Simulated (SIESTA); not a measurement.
**Energy of Nb2O5 along an even scaling of the cell**

System: Nb2O5 (C2, 7 atoms in the cell).
Method: Kohn-Sham DFT of a periodic cell, LDA, PseudoDojo 0.4 standard, converted to PSML, no spin polarisation (SIESTA 5.4.2).

The 7 runs differ only in the geometry, by an even scaling of the cell at fixed fractional positions. The structure derives from a Materials Project entry.

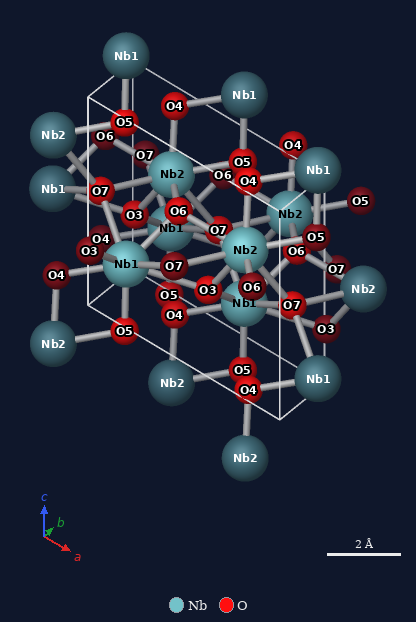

Figure 1. The structure of run 4 (ball-and-stick view of the cell 2 times as large as that of the calculation, set on its symmetry axes, seen slightly off an axis; neighbours outside the cell are drawn fainter; atoms are numbered from 1 in the order of the input). An atom can appear more than once, as a periodic image.

**Input of run 4**
```
SystemName                      Nb2O5
SystemLabel                     Nb2O5
NumberOfSpecies                 2
NumberOfAtoms                   7
%block ChemicalSpeciesLabel
  1  41 Nb
  2   8 O
%endblock ChemicalSpeciesLabel

LatticeConstant                 1.0 Ang
%block LatticeVectors
     3.0911020000    -2.6263060000     0.0000000000
     3.0911020000     2.6263060000     0.0000000000
    -2.8001590000     0.0000000000     5.1307430000
%endblock LatticeVectors
AtomicCoordinatesFormat         Fractional
%block AtomicCoordinatesAndAtomicSpecies
     0.1503020000     0.2290920000     0.2950590000  1  Nb
     0.7709080000     0.8496980000     0.7049410000  1  Nb
     0.3626840000     0.7910660000     0.3537340000  2  O
     0.7621140000     0.8840800000     0.0360490000  2  O
     0.1159200000     0.2378860000     0.9639510000  2  O
     0.2089340000     0.6373160000     0.6462660000  2  O
     0.7171400000     0.2828600000     0.5000000000  2  O
%endblock AtomicCoordinatesAndAtomicSpecies

%block kgrid.MonkhorstPack
    5   0   0  0.0
    0   5   0  0.0
    0   0   4  0.0
%endblock kgrid.MonkhorstPack
XC.Functional                   LDA
XC.Authors                      PW92
PAO.BasisSize                   DZP
PAO.EnergyShift                 0.003 Ry
Mesh.Cutoff                     800 Ry
OccupationFunction              FD
ElectronicTemperature           0.05 eV
MaxSCFIterations                120
SCF.MustConverge                false
SCF.Mixer.Method                Pulay
SCF.Mixer.Weight                0.25
SCF.Mixer.History               8
SCF.DM.Tolerance                5.0e-05
SCF.H.Tolerance                 1.0e-03 eV
WriteForces                     true
Charge.Mulliken                 end
%block PAO.Basis
  Nb 5
  n=4 0 2
    3.366 0.000
  n=5 0 2
    9.041 0.000
  n=4 1 2
    3.905 0.000
  n=5 1 1
    9.041
  n=4 2 2
    7.312 0.000
%endblock PAO.Basis
```

Command:
```bash
siesta Nb2O5.fdf > Nb2O5.out 2>&1
```

Lattice vectors (Å) and fractional positions of run 4:
```
   3.091102   -2.626306    0.000000
   3.091102    2.626306    0.000000
  -2.800159    0.000000    5.130743
Nb  0.150302  0.229092  0.295059
Nb  0.770908  0.849698  0.704941
O   0.362684  0.791066  0.353734
O   0.762114  0.884080  0.036049
O   0.115920  0.237886  0.963951
O   0.208934  0.637316  0.646266
O   0.717140  0.282860  0.500000
```

Run 3 differs from it as follows:
```diff
-     3.0911020000    -2.6263060000     0.0000000000
-     3.0911020000     2.6263060000     0.0000000000
-    -2.8001590000     0.0000000000     5.1307430000
+     3.0703557239    -2.6086792541     0.0000000000
+     3.0703557239     2.6086792541     0.0000000000
+    -2.7813654203     0.0000000000     5.0963074457
```

**Results, with one run withheld**

| run | volume per atom (Å³) | free energy per atom, from the lowest run given (meV) | pressure (GPa) | gap on the mesh (eV) |
| --- | --- | --- | --- | --- |
| 1 | 11.187 | 2.36 | 4.35 | 1.91 |
| 2 | 11.425 | 0.00 | −1.06 | 1.88 |
| 3 | 11.663 | ? | ? | ? |
| 4 | 11.901 | 17.26 | −10.21 | 1.82 |
| 5 | 12.139 | 35.36 | −14.08 | 1.79 |
| 6 | 12.377 | 58.90 | −17.55 | 1.76 |
| 7 | 12.615 | 87.32 | −20.64 | 1.73 |

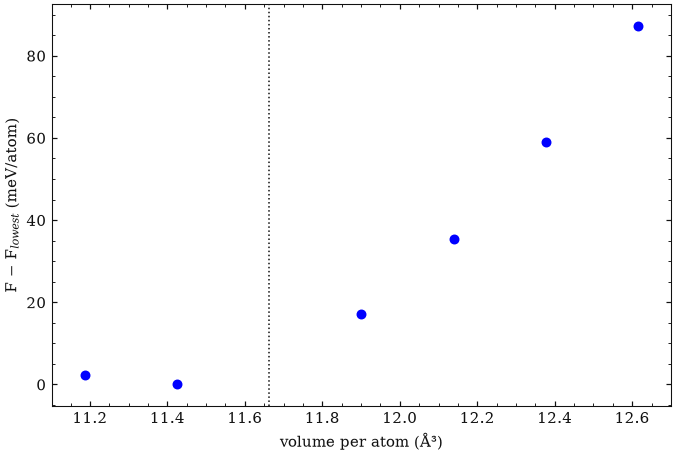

Figure 2. Free energy per atom of the runs given; the dotted line marks run 3.

What should run 3 give?

A cubic polynomial in V^(−2/3) (the Birch–Murnaghan form), fitted to the 6 runs given, misses them by under 0.01 meV per atom. With x = V^(−2/3) − 0.19161 Å⁻², it reads F = 18.663 − 6166.5 x + 5.0252e+05 x² + 4.126e+05 x³ (meV per atom). At run 3 it gives 5.23 meV per atom, and the run itself gives 5.24. The slope of the fit gives a pressure −dF/dV of −5.89 GPa there, and the run prints −5.89 GPa. The fit has its minimum at 11.376 Å³ per atom, where V d²F/dV² gives 250 GPa. Cell shape and fractional positions are held, so this is the stiffness under even scaling; the relaxed bulk modulus wasn't computed. The gap on the mesh goes, without turning, from 1.91 eV in run 1 to 1.73 eV in run 7; run 3 has 1.85 eV. These are gaps of this functional on this mesh, which can miss the band edges; they aren't the measured gap.

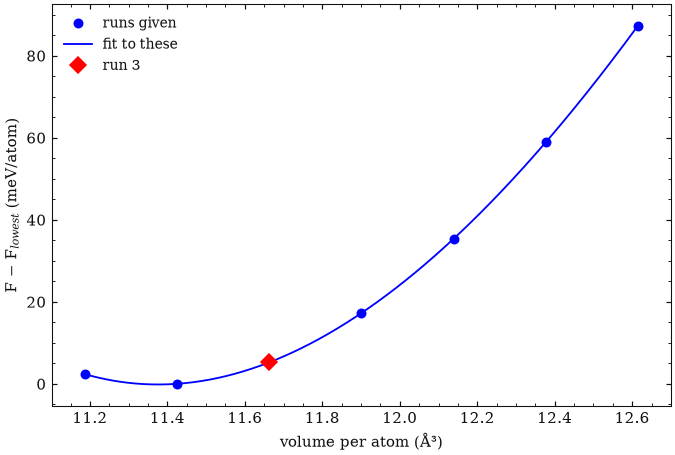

Figure 3. The fit and the withheld run.

**Some lines of the output (run 3)**
```
[...]
outcell: Cell volume (Ang**3)        :     81.6385
stepf: Fermi-Dirac step function
siesta: Etot    =     -5606.111601
siesta: FreeEng =     -5606.111601
        iscf     Eharris(eV)        E_KS(eV)     FreeEng(eV)     dDmax    Ef(eV) dHmax(eV)
siesta: E_KS(eV) =            -5641.9349
siesta: E_KS - E_eggbox =     -5641.9349
siesta: Etot    =     -5641.934855
siesta: FreeEng =     -5641.934855
siesta:         Fermi =      -5.884350
siesta: Cell volume =         81.638496 Ang**3
    Orbital volume contribution        =           5.040989 eV
```

Notes: Points of doubt noted for this run: mulliken charges of long orbitals. With a small basis of atomic orbitals these values can differ much from converged plane-wave results.

Timing: 7 timed runs behind this (LDA single point; inputs of 7 atoms) took 2 to 2.3 min of wall time each (median 2.1 min), on one thread of Arm Neoverse V1. The hosts were shared with other jobs.
